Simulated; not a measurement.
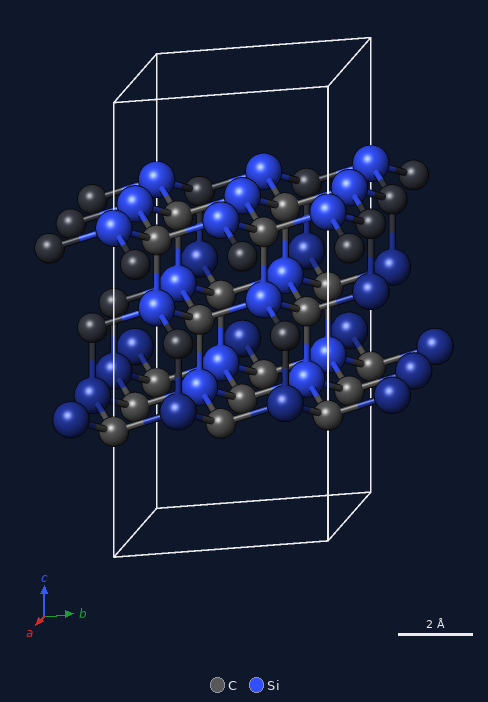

Figure 1. The structure as given in the input (ball-and-stick view of the 2 × 2 repeat of the cell, with the vacuum cut short, seen slightly off an axis; neighbours outside the cell are drawn fainter). An atom can appear more than once, as a periodic image. Near neighbours in the periodic cell (some may lie outside the picture): C has 3 Si at 1.89 Å; Si has 4 C at 1.89 Å; C has 4 Si at 1.89 Å; Si has 3 C at 1.89 Å.

# Geometry relaxation, with input and output: SiC (part 1 of 2)

- system: SiC (slab, 6 atoms in the cell)
- method: DFT PBEsol, scalar-relativistic, plane waves, PAW, PAW set soft_1, no spin polarisation

The structure derives from an entry of the Crystallography Open Database. The input holds or restrains some coordinates. Forces given for the steps count only the free coordinates.

The program's output
```
Warning: [file] the record states the generating functional pbe (its physics header spells it `PBE`), which answers neither for hamiltonian.xc's functional nor for the pbesol family's — results may be inconsistent (PPs are generated against a specific XC)
Warning: [file] the record states the generating functional pbe (its physics header spells it `PBE`), which answers neither for hamiltonian.xc's functional nor for the pbesol family's — results may be inconsistent (PPs are generated against a specific XC)
Engine: dft, aarch64-unknown-linux-gnu
Pseudopotentials: kind: paw
Pseudopotential: C, paw, valence charge 4, recommended cutoff 420 eV (normal), [file]
Pseudopotential: Si, paw, valence charge 4, recommended cutoff 420 eV (normal), [file]
Functional definition: PBEsol
  exchange = pbesol_x
  correlation = pbesol_c
Crystal: 6 atoms, lattice volume = 161.589 Å³
Basis set: ecut = 420 eV, 3149 PW (Γ), exchange–correlation on 48×48×270 points (8 copies of the dense FFT grid, shifted against one another)
Bands: 18, of which v1, the nominal top of the filled ones, is band 12 counted from 1 (11 counted from 0)
Symmetry: 6 space group operations
Space group: P3m1 (ITA 156), of the structure as read, at distance tolerance 5.4e-5 Å
k-points: 12 of 81 (time reversal used)
Non-local potential: C, projectors of the file, l = 0: 2, l = 1: 2, l = 2: 1
Non-local potential: Si, projectors of the file, l = 0: 2, l = 1: 2, l = 2: 1
PAW form: soft (Blöchl's): semilocal exchange-correlation on the pseudo side does not see the compensation charge
PAW frozen core: C, regenerated for the run's functional, and the local potential with it (the file was generated under x = pbe(κ = 0.804, μ = 0.2195149727645171), c = pbe(β = 0.06672455060314922))
PAW frozen core: Si, regenerated for the run's functional, and the local potential with it (the file was generated under x = pbe(κ = 0.804, μ = 0.2195149727645171), c = pbe(β = 0.06672455060314922))
PAW one-centre angular grid: C, 110 points (default); XC on 64 Gauss nodes
PAW one-centre angular grid: Si, 110 points (default); XC on 64 Gauss nodes
Initial density: superposition of atomic densities (neutral atoms: chi_scale 0, normalization atom)
Initial wavefunctions: pseudopotential atomic-orbital guess
Functional: x = pbesol(κ = 0.804, μ = 0.12345679012345678), c = pbesol(β = 0.046)
SCF iter   1: F=—  HF=-2608.799148 eV  |F-HF|=—  |Δ(HF+E_count)|=         —  Δρ=9.61e-2  dr2=5.30e1  ethr=3.10e-3  p=0.000 e·Å  D=1.51e-8 V/Å  ΔV_dip=-0.00 eV  dr2_dipole=2.05e1  V_vac-E_F(+/−)=8.06/8.06 eV  ⟨swp⟩=10.0  Hψ=1787  notcnv=0
efield: sawtooth ramp at fractional position 0.9800 (placed from the atoms, in the widest stretch of the axis that holds none; the zero of the levels goes with the place), width 0.0400; the density the first Hamiltonian is built on has a dipole p = 0.000 e·Å; the dipole correction subtracts the counter field D = 1.51e-8 V/Å, which shifts the + side's vacuum level by -0.00 eV against the − side's; the planar-averaged density in the ramp window peaks in size at 6.9e-8 e/Å³
preconditioner: auto → none  [insulator: Δε(μ)=2.249 eV  Ē_g=11.893 eV  σ=0.050 eV  W_gap=1.00  n_scr=12 (ndim 8)  ℏωp=14.3 eV  f_vac=0.505  D(μ)=0.00/eV (n_scr^D=0)  ε∞_Penn≈2.4]
SCF iter   2: F=—  HF=-3090.143223 eV  |F-HF|=—  |Δ(HF+E_count)|=    4.81e2  Δρ=3.17e-1  dr2=7.05e3  ethr=3.10e-3  p=3.023 e·Å  D=3.39e0 V/Å  ΔV_dip=-66.56 eV  dr2_dipole=6.43e3  V_vac-E_F(+/−)=-12.79/53.77 eV  ⟨swp⟩=29.0  Hψ=5342  notcnv=0  defer=46  recentre
preconditioner: auto → LDOS  [insulator: Δε(μ)=0.186 eV  Ē_g=12.310 eV  σ=0.050 eV  W_gap=0.90  n_scr=12 (ndim 8)  ℏωp=14.0 eV  f_vac=0.523  D(μ)=1.39/eV (n_scr^D=6)  ε∞_Penn≈2.3  β→1.0]
SCF iter   3: F=—  HF=-2606.150410 eV  |F-HF|=—  |Δ(HF+E_count)|=    4.84e2  Δρ=7.82e-2  dr2=4.15e1  ethr=3.10e-3  p=0.052 e·Å  D=5.77e-2 V/Å  ΔV_dip=-1.13 eV  dr2_dipole=1.66e1  V_vac-E_F(+/−)=7.51/8.64 eV  ⟨swp⟩=13.3  Hψ=2459  notcnv=0  defer=25
SCF iter   4: F=—  HF=-2605.137795 eV  |F-HF|=—  |Δ(HF+E_count)|=    1.01e0  Δρ=6.95e-2  dr2=4.34e1  ethr=3.10e-3  p=0.110 e·Å  D=1.23e-1 V/Å  ΔV_dip=-2.41 eV  dr2_dipole=1.93e1  V_vac-E_F(+/−)=7.24/9.68 eV  ⟨swp⟩=9.1  Hψ=718  notcnv=0  defer=22
SCF iter   5: F=—  HF=-2604.334309 eV  |F-HF|=—  |Δ(HF+E_count)|=   8.03e-1  Δρ=5.60e-2  dr2=4.21e1  ethr=3.10e-3  p=0.141 e·Å  D=1.58e-1 V/Å  ΔV_dip=-3.11 eV  dr2_dipole=2.09e1  V_vac-E_F(+/−)=6.18/9.32 eV  ⟨swp⟩=5.4  Hψ=677  notcnv=0  defer=19
SCF iter   6: F=—  HF=-2602.121832 eV  |F-HF|=—  |Δ(HF+E_count)|=    2.21e0  Δρ=2.07e-2  dr2=5.63e0  ethr=3.10e-3  p=0.107 e·Å  D=1.20e-1 V/Å  ΔV_dip=-2.36 eV  dr2_dipole=2.53e0  V_vac-E_F(+/−)=5.31/7.67 eV  ⟨swp⟩=7.8  Hψ=665  notcnv=0  defer=18
SCF iter   7: F=—  HF=-2601.911175 eV  |F-HF|=—  |Δ(HF+E_count)|=   2.11e-1  Δρ=9.57e-3  dr2=9.64e-1  ethr=3.10e-3  p=0.082 e·Å  D=9.21e-2 V/Å  ΔV_dip=-1.81 eV  dr2_dipole=4.13e-1  V_vac-E_F(+/−)=5.35/7.17 eV  ⟨swp⟩=5.3  Hψ=526  notcnv=0  defer=19
SCF iter   8: F=—  HF=-2601.903808 eV  |F-HF|=—  |Δ(HF+E_count)|=   7.37e-3  Δρ=7.10e-3  dr2=1.31e0  ethr=3.10e-3  p=0.063 e·Å  D=7.05e-2 V/Å  ΔV_dip=-1.39 eV  dr2_dipole=7.59e-1  V_vac-E_F(+/−)=5.47/6.87 eV  ⟨swp⟩=1.8  Hψ=233  notcnv=0  defer=15
SCF iter   9: F=—  HF=-2601.882386 eV  |F-HF|=—  |Δ(HF+E_count)|=   2.14e-2  Δρ=1.91e-3  dr2=8.91e-2  ethr=3.10e-3  p=0.060 e·Å  D=6.72e-2 V/Å  ΔV_dip=-1.32 eV  dr2_dipole=5.46e-2  V_vac-E_F(+/−)=5.42/6.75 eV  ⟨swp⟩=1.4  Hψ=273  notcnv=0  defer=15
SCF iter  10: F=—  HF=-2601.880915 eV  |F-HF|=—  |Δ(HF+E_count)|=   1.47e-3  Δρ=4.03e-3  dr2=4.14e-1  ethr=3.71e-4  p=0.078 e·Å  D=8.75e-2 V/Å  ΔV_dip=-1.72 eV  dr2_dipole=2.50e-1  V_vac-E_F(+/−)=4.89/6.62 eV  ⟨swp⟩=4.9  Hψ=392  notcnv=0  defer=18  recentre
SCF iter  11: F=—  HF=-2601.877693 eV  |F-HF|=—  |Δ(HF+E_count)|=   3.22e-3  Δρ=2.94e-3  dr2=1.81e-1  ethr=3.71e-4  p=0.091 e·Å  D=1.02e-1 V/Å  ΔV_dip=-2.01 eV  dr2_dipole=1.00e-1  V_vac-E_F(+/−)=4.60/6.61 eV  ⟨swp⟩=3.2  Hψ=290  notcnv=0  defer=17
SCF iter  12: F=—  HF=-2601.876381 eV  |F-HF|=—  |Δ(HF+E_count)|=   1.31e-3  Δρ=1.24e-3  dr2=3.37e-2  ethr=3.71e-4  p=0.092 e·Å  D=1.03e-1 V/Å  ΔV_dip=-2.03 eV  dr2_dipole=1.87e-2  V_vac-E_F(+/−)=4.53/6.56 eV  ⟨swp⟩=2.7  Hψ=254  notcnv=0  defer=16
SCF iter  13: F=—  HF=-2601.876116 eV  |F-HF|=—  |Δ(HF+E_count)|=   2.65e-4  Δρ=1.30e-4  dr2=3.37e-4  ethr=1.40e-4  p=0.093 e·Å  D=1.04e-1 V/Å  ΔV_dip=-2.04 eV  dr2_dipole=1.80e-4  V_vac-E_F(+/−)=4.48/6.52 eV  ⟨swp⟩=2.2  Hψ=240  notcnv=0  defer=14
SCF iter  14: F=—  HF=-2601.876129 eV  |F-HF|=—  |Δ(HF+E_count)|=   1.30e-5  Δρ=4.54e-5  dr2=3.28e-5  ethr=1.40e-6  p=0.093 e·Å  D=1.04e-1 V/Å  ΔV_dip=-2.04 eV  dr2_dipole=1.68e-5  V_vac-E_F(+/−)=4.47/6.51 eV  ⟨swp⟩=1.9  Hψ=316  notcnv=0  defer=14
SCF iter  15: F=-2601.876130 eV  HF=-2601.876131 eV  |F-HF|=1.61e-6  |Δ(HF+E_count)|=   2.21e-6  Δρ=1.24e-5  dr2=1.42e-6  ethr=9.38e-8  p=0.093 e·Å  D=1.04e-1 V/Å  ΔV_dip=-2.04 eV  dr2_dipole=3.70e-7  V_vac-E_F(+/−)=4.47/6.51 eV  ⟨swp⟩=24.0  Hψ=2514  notcnv=0
SCF 1 converged in 15 iterations: F = -2601.876130 eV  dr2 = 1.42e-6
  greatest PAW one-centre occupation: 0.665 electrons in one spin orbital (limit 2), on the C atom at site 0 (counted from 0), in its partial waves of l = 0
relax step   1: F+E_penalty+E_count = -2601.87612950 eV  Δ(F+E_penalty+E_count) = +0.000e0 eV  max|allowed force component| = 1.231e0 eV/Å  Δτ_max = 0.0000 Å  (15 SCF iters, dr2 threshold 2.25e-5 eV, accepted)
Initial density: handed on by an earlier stage of this run
Initial wavefunctions: those handed on with the density
SCF iter   1: F=—  HF=-2601.924581 eV  |F-HF|=—  |Δ(HF+E_count)|=         —  Δρ=6.20e-3  dr2=9.17e-1  ethr=3.10e-3  p=0.093 e·Å  D=1.04e-1 V/Å  ΔV_dip=-2.04 eV  dr2_dipole=5.26e-1  V_vac-E_F(+/−)=4.46/6.51 eV  ⟨swp⟩=4.2  Hψ=580  notcnv=0  defer=16
efield: sawtooth ramp at fractional position 0.9800 (handed on by an earlier solve), width 0.0400; the density the first Hamiltonian is built on has a dipole p = 0.093 e·Å; the dipole correction subtracts the counter field D = 1.04e-1 V/Å, which shifts the + side's vacuum level by -2.04 eV against the − side's; the planar-averaged density in the ramp window peaks in size at 1.1e-6 e/Å³
preconditioner: auto → LDOS  [metal: Δε(μ)=0.038 eV  Ē_g=10.531 eV  σ=0.050 eV  W_gap=0.37  n_scr=12 (ndim 8)  ℏωp=14.3 eV  f_vac=0.520  D(μ)=2.81/eV (n_scr^D=10)  β→1.0]
SCF iter   2: F=—  HF=-2602.098242 eV  |F-HF|=—  |Δ(HF+E_count)|=   1.74e-1  Δρ=2.26e-2  dr2=1.35e1  ethr=3.10e-3  p=0.132 e·Å  D=1.48e-1 V/Å  ΔV_dip=-2.92 eV  dr2_dipole=7.89e0  V_vac-E_F(+/−)=3.72/6.64 eV  ⟨swp⟩=1.7  Hψ=327  notcnv=0  defer=18  recentre
SCF iter   3: F=—  HF=-2601.917028 eV  |F-HF|=—  |Δ(HF+E_count)|=   1.81e-1  Δρ=3.39e-3  dr2=2.58e-1  ethr=3.10e-3  p=0.096 e·Å  D=1.08e-1 V/Å  ΔV_dip=-2.12 eV  dr2_dipole=1.48e-1  V_vac-E_F(+/−)=4.40/6.52 eV  ⟨swp⟩=2.4  Hψ=232  notcnv=0  defer=18
SCF iter   4: F=—  HF=-2601.913993 eV  |F-HF|=—  |Δ(HF+E_count)|=   3.03e-3  Δρ=5.81e-4  dr2=1.33e-3  ethr=1.07e-3  p=0.100 e·Å  D=1.12e-1 V/Å  ΔV_dip=-2.20 eV  dr2_dipole=3.07e-4  V_vac-E_F(+/−)=4.34/6.54 eV  ⟨swp⟩=1.2  Hψ=321  notcnv=0  defer=16
SCF iter   5: F=—  HF=-2601.913034 eV  |F-HF|=—  |Δ(HF+E_count)|=   9.59e-4  Δρ=2.56e-4  dr2=7.07e-4  ethr=5.54e-6  p=0.100 e·Å  D=1.12e-1 V/Å  ΔV_dip=-2.21 eV  dr2_dipole=2.22e-4  V_vac-E_F(+/−)=4.33/6.55 eV  ⟨swp⟩=2.1  Hψ=368  notcnv=0  defer=17
SCF iter   6: F=—  HF=-2601.913013 eV  |F-HF|=—  |Δ(HF+E_count)|=   2.09e-5  Δρ=1.65e-4  dr2=1.26e-4  ethr=2.95e-6  p=0.100 e·Å  D=1.12e-1 V/Å  ΔV_dip=-2.21 eV  dr2_dipole=1.43e-5  V_vac-E_F(+/−)=4.34/6.55 eV  ⟨swp⟩=1.0  Hψ=199  notcnv=0  defer=17
SCF iter   7: F=-2601.912964 eV  HF=-2601.913011 eV  |F-HF|=4.66e-5  |Δ(HF+E_count)|=   2.24e-6  Δρ=8.14e-5  dr2=3.79e-5  ethr=3.95e-7  p=0.101 e·Å  D=1.13e-1 V/Å  ΔV_dip=-2.21 eV  dr2_dipole=1.68e-5  V_vac-E_F(+/−)=4.34/6.55 eV  ⟨swp⟩=13.0  Hψ=1423  notcnv=0
SCF 2 converged in 7 iterations: F = -2601.912964 eV  dr2 = 3.79e-5
relax step   2: F+E_penalty+E_count = -2601.91296423 eV  Δ(F+E_penalty+E_count) = -3.683e-2 eV  max|allowed force component| = 8.984e-1 eV/Å  Δτ_max = 0.0422 Å  (7 SCF iters, dr2 threshold 9.48e-5 eV, accepted)
SCF iter   1: F=—  HF=-2601.992541 eV  |F-HF|=—  |Δ(HF+E_count)|=         —  Δρ=1.07e-2  dr2=1.59e0  ethr=3.10e-3  p=0.101 e·Å  D=1.13e-1 V/Å  ΔV_dip=-2.21 eV  dr2_dipole=8.01e-1  V_vac-E_F(+/−)=4.33/6.55 eV  ⟨swp⟩=4.2  Hψ=741  notcnv=0  defer=16
efield: sawtooth ramp at fractional position 0.9800 (handed on by an earlier solve), width 0.0400; the density the first Hamiltonian is built on has a dipole p = 0.101 e·Å; the dipole correction subtracts the counter field D = 1.13e-1 V/Å, which shifts the + side's vacuum level by -2.21 eV against the − side's; the planar-averaged density in the ramp window peaks in size at 1.4e-6 e/Å³
preconditioner: auto → LDOS  [metal: Δε(μ)=0.043 eV  Ē_g=10.491 eV  σ=0.050 eV  W_gap=0.40  n_scr=12 (ndim 8)  ℏωp=14.3 eV  f_vac=0.519  D(μ)=2.87/eV (n_scr^D=10)  β→1.0]
SCF iter   2: F=—  HF=-2601.958141 eV  |F-HF|=—  |Δ(HF+E_count)|=   3.44e-2  Δρ=7.58e-3  dr2=1.15e0  ethr=3.10e-3  p=0.125 e·Å  D=1.40e-1 V/Å  ΔV_dip=-2.76 eV  dr2_dipole=6.28e-1  V_vac-E_F(+/−)=3.90/6.66 eV  ⟨swp⟩=2.4  Hψ=370  notcnv=0  defer=19
SCF iter   3: F=—  HF=-2601.938045 eV  |F-HF|=—  |Δ(HF+E_count)|=   2.01e-2  Δρ=1.82e-3  dr2=4.95e-2  ethr=3.10e-3  p=0.113 e·Å  D=1.27e-1 V/Å  ΔV_dip=-2.50 eV  dr2_dipole=2.76e-2  V_vac-E_F(+/−)=4.11/6.61 eV  ⟨swp⟩=1.4  Hψ=202  notcnv=0  defer=19
SCF iter   4: F=—  HF=-2601.935532 eV  |F-HF|=—  |Δ(HF+E_count)|=   2.51e-3  Δρ=9.70e-4  dr2=1.05e-2  ethr=2.06e-4  p=0.115 e·Å  D=1.29e-1 V/Å  ΔV_dip=-2.54 eV  dr2_dipole=5.06e-3  V_vac-E_F(+/−)=4.09/6.63 eV  ⟨swp⟩=2.1  Hψ=350  notcnv=0  defer=19
SCF iter   5: F=—  HF=-2601.935149 eV  |F-HF|=—  |Δ(HF+E_count)|=   3.83e-4  Δρ=3.45e-4  dr2=5.70e-4  ethr=4.38e-5  p=0.116 e·Å  D=1.30e-1 V/Å  ΔV_dip=-2.56 eV  dr2_dipole=6.30e-6  V_vac-E_F(+/−)=4.08/6.64 eV  ⟨swp⟩=1.8  Hψ=229  notcnv=0  defer=19
SCF iter   6: F=—  HF=-2601.935109 eV  |F-HF|=—  |Δ(HF+E_count)|=   4.01e-5  Δρ=2.42e-4  dr2=6.32e-4  ethr=2.37e-6  p=0.116 e·Å  D=1.30e-1 V/Å  ΔV_dip=-2.56 eV  dr2_dipole=3.69e-4  V_vac-E_F(+/−)=4.08/6.64 eV  ⟨swp⟩=2.2  Hψ=306  notcnv=0  defer=19
SCF iter   7: F=-2601.935100 eV  HF=-2601.935104 eV  |F-HF|=4.24e-6  |Δ(HF+E_count)|=   4.95e-6  Δρ=6.48e-5  dr2=9.81e-6  ethr=2.10e-7  p=0.117 e·Å  D=1.31e-1 V/Å  ΔV_dip=-2.57 eV  dr2_dipole=6.10e-7  V_vac-E_F(+/−)=4.08/6.65 eV  ⟨swp⟩=15.7  Hψ=1463  notcnv=0
SCF 3 converged in 7 iterations: F = -2601.935100 eV  dr2 = 9.81e-6
  greatest PAW one-centre occupation: 0.664 electrons in one spin orbital (limit 2), on the C atom at site 0 (counted from 0), in its partial waves of l = 0
relax step   3: F+E_penalty+E_count = -2601.93509957 eV  Δ(F+E_penalty+E_count) = -2.214e-2 eV  max|allowed force component| = 2.639e-1 eV/Å  Δτ_max = 0.0902 Å  (7 SCF iters, dr2 threshold 5.04e-5 eV, accepted)
iter 1 solved again at ethr=6.18e-4 eV; its pass at ethr=3.10e-3 eV (dr2=1.48e-1 eV) is discarded
```

Run time: a run of the PBEsol relaxation behind this (6 atoms in its input) took 22 s of wall time on one thread of Arm Neoverse V2, with a peak memory of 0.34 GiB. Launch command: `dft run input.yaml --threads 1 --pin off --max-ram 3072MiB --backend cpu --events-out ev --progress --plain --runs-dir out`. The host was shared, so the time is rough. The program was a development build.
